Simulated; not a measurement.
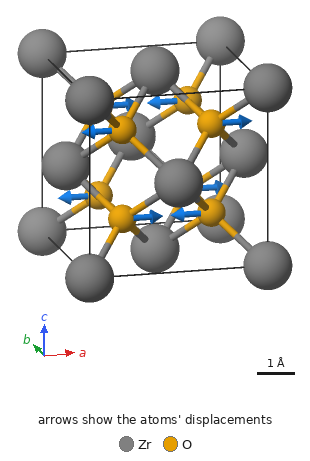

One vibrational mode of crystalline ZrO₂ relaxed at 6 GPa at the zone centre. The blue arrows are the displacements of the atoms (eigenvector over the root of the mass), of arbitrary overall length and sign. Style: ball-and-stick. Shown: the conventional cell (4 times the calculation's cell), slightly off an axis. Lengths and directions refer to the drawn axes.

All numbers below come from DFT PBE, scalar-relativistic, plane waves, PAW. Set-up: plane-wave cutoff 420 eV; k-point mesh 8 × 8 × 8; occupations fixed; target pressure 6 GPa; no spin polarisation.

Frequencies are those without the non-analytic (LO–TO) term.

What mode is this, and where does it lie in the spectrum?

Answer. This is the T₂g mode (triply degenerate; one member of the set is drawn) at 569 cm⁻¹, the highest optical level, Raman-active by symmetry. The Zr atoms stay at rest; atoms of one kind move against one another, with no net shift of their sublattice.

The PBE phonon run behind this took 23 s (wall time) on one thread of Arm Neoverse V1, with a peak memory of 0.49 GiB. The command was `dft run input.yaml --threads 1 --pin off --max-ram 3072MiB --backend cpu --events-out ev --progress --plain --runs-dir out`. The host was shared, so the time is rough. The program was a development build.
